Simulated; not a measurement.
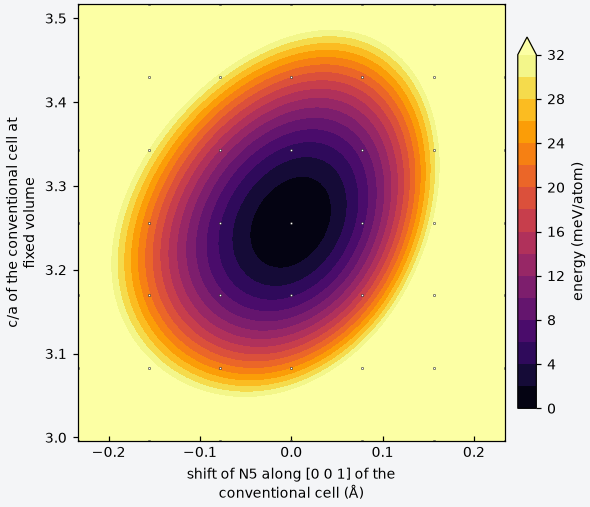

In3GaN4 (P3m1, No. 156; 8 atoms in the cell). 
- The energy is mapped over a free internal coordinate and the cell.
- First axis: shift of N5 along [0 0 1] of the conventional cell, Cartesian (0 0 1), its symmetry partners moved as symmetry demands (measured in the relaxed cell). Second axis: c/a of the conventional cell at fixed volume.
- Nothing is relaxed (all other coordinates fixed).
- The scan uses a 7 × 7 grid.
- Points are written as (first, second).
- Energies: meV/atom, counted from the lowest grid point.
- Level of theory: DFT PBE, scalar-relativistic, plane waves, PAW. Settings: cutoff 520 eV, k-mesh 15×15×4 in the order of the run's cell vectors, gaussian smearing 0.15 eV, no spin polarisation.

In the figure: filled contours, dots at the grid points, one colour for all values above the top of the scale. Between grid points the surface is interpolated.

Where is the minimum, and how stiff is the well along each coordinate?

The interpolated minimum is at the first coordinate ≈ 0.000 Å, the second coordinate ≈ 3.256. The curvatures there are about 17 eV/Å² and 12 eV, with a cross term of about −3.8 eV/Å (per cell of 8 atoms). Round the minimum the valley is somewhat tilted: raising the first coordinate shifts the best value of the second coordinate upwards (coupling k₁₂/√(k₁₁k₂₂) about −0.3).

PAW datasets: the set soft_1.

Timing: the run behind this (8 atoms in its input) took 19 min of wall time on 4 threads of Arm Neoverse V1. Launch command: `dft run input.yaml --threads 4 --pin off --max-ram 8192MiB --backend cpu --events-out ev --progress --plain --runs-dir out`. The host was shared with other jobs. The program was a development build.
